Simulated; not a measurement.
# Li$_{3}$TaO$_{4}$: what the fields show

Input file:

```
crystal:
  lattice:
    - [-2.064795, 2.064795, 4.358979]
    - [2.064795, -2.064795, 4.358979]
    - [2.064795, 2.064795, -4.358979]
  atoms:
    - { symbol: Li, position: [0.5, 0.5, 0.0] }
    - { symbol: Li, position: [0.2371578029, 0.7371578029, 0.4743156059] }
    - { symbol: Li, position: [0.75, 0.25, 0.5] }
    - { symbol: Ta, position: [0.0, 0.0, 0.0] }
    - { symbol: O, position: [0.0, 0.5, 0.5] }
    - { symbol: O, position: [0.777859, 0.777859, 0.0] }
    - { symbol: O, position: [0.5, 0.0, 0.5] }
    - { symbol: O, position: [0.222141, 0.222141, 0.0] }
basis:
  ecutwfc: 420
kpoints:
  mp_grid: { grid: [10, 10, 10] }
hamiltonian:
  xc: pbesol
scf:
  occupations: { method: gaussian, width: 0.05 }
output:
  forces: true
  stress: true
  eigenvalues: true
  write_density: true
  write_potential: true
  elf: true
  volumetric_format: npy
```

Launched as:

```sh
dft run input.yaml --threads 2 --pin off --max-ram 5120MiB --backend cpu --events-out ev --progress --plain --runs-dir out
```

Below, planes, directions and counts refer to the conventional cell (a = 5.84 Å, b = 5.84 Å, c = 5.25 Å, α = 90.00°, β = 123.82°, γ = 90.00°).

Space group C2; a structure from a database of computed crystals, not necessarily the ambient phase; changed on purpose from its base cell (atom 2 (Li) moved +0.075 A towards its neighbour atom 3 (Li) at 2.920 A); not relaxed (largest force 0.4 eV/Å); computed pressure about −6 GPa in this cell.

Level of theory: DFT PBEsol, scalar-relativistic, plane waves, PAW.

The density is the valence pseudo-density of a PAW calculation; it isn't the true density close to the nuclei.

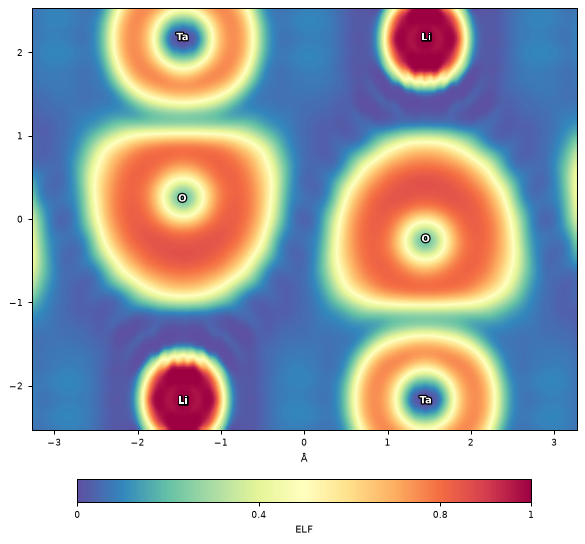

Figure 1. Electron localisation function on the (010) plane of the conventional cell.

### Interpret the plot.

- Atoms in the plane: Li, Ta and O.
- Ta–O (1.94 Å): the ELF peaks at about 0.80 in the valence shell of O, 0.6 Å from its nucleus, and drops to about 0.25 between the two atoms; no shared electron pair shows on this line.
- The features right at Li and Ta lie inside the PAW spheres, where the map follows smoothed inner orbitals and isn't to be read closely.

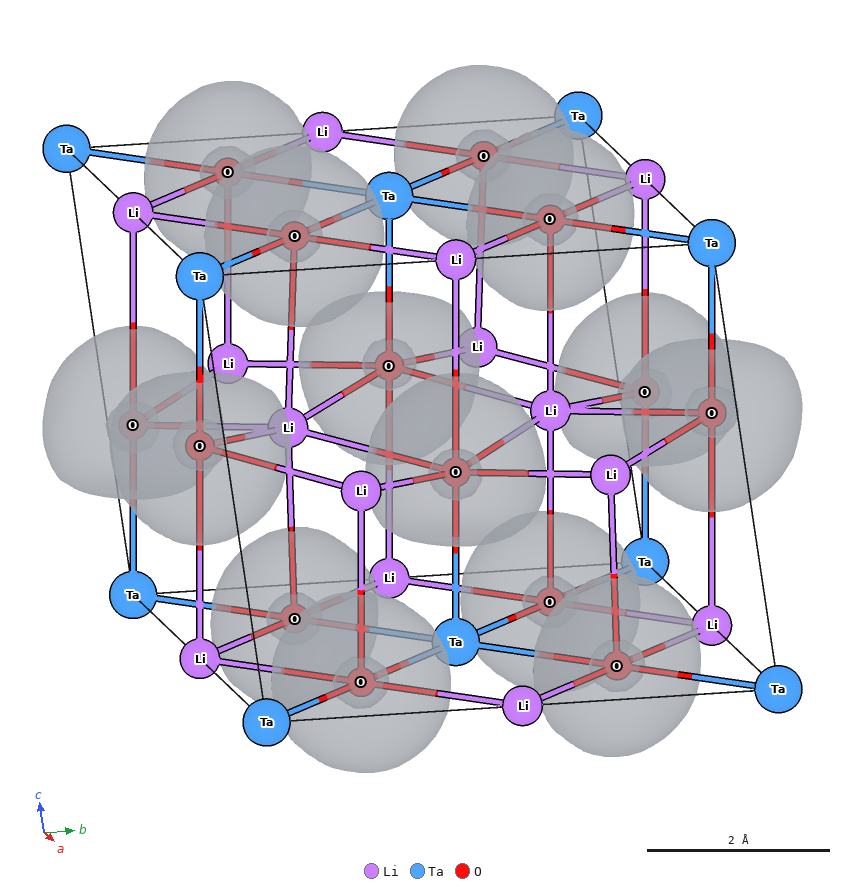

Figure 2. Isosurface of the electron localisation function at 0.6 (grey), seen slightly off an axis. Core shells and regions of very low density are left out. Sticks mark near contacts.

### Identify the bonds, lone pairs and shells in this picture.

At this value the surface marks out eight regions wrapped around O (the valence shell of each), counted in one cell of 16 atoms. Regions shared between cells count once. Profiles from the grid: Li–O (2.03 Å): the ELF peaks at about 0.80 in the valence shell of O, 0.6 Å from its nucleus, and falls to about 0.05 next to Li (a largely ionic contact).

### Metal or insulator at this level of theory?

It is gapped, with a Kohn–Sham gap of 1.6 eV at the computed k-points, an upper bound to the gap of this method.

Time and hardware: the PBEsol single point behind this (8 atoms in its input) needed 19 s (wall time) on 2 threads of Intel Xeon 6975P-C (Granite Rapids), with a peak memory of 0.76 GiB. The host was shared with other jobs. The program was a development build.
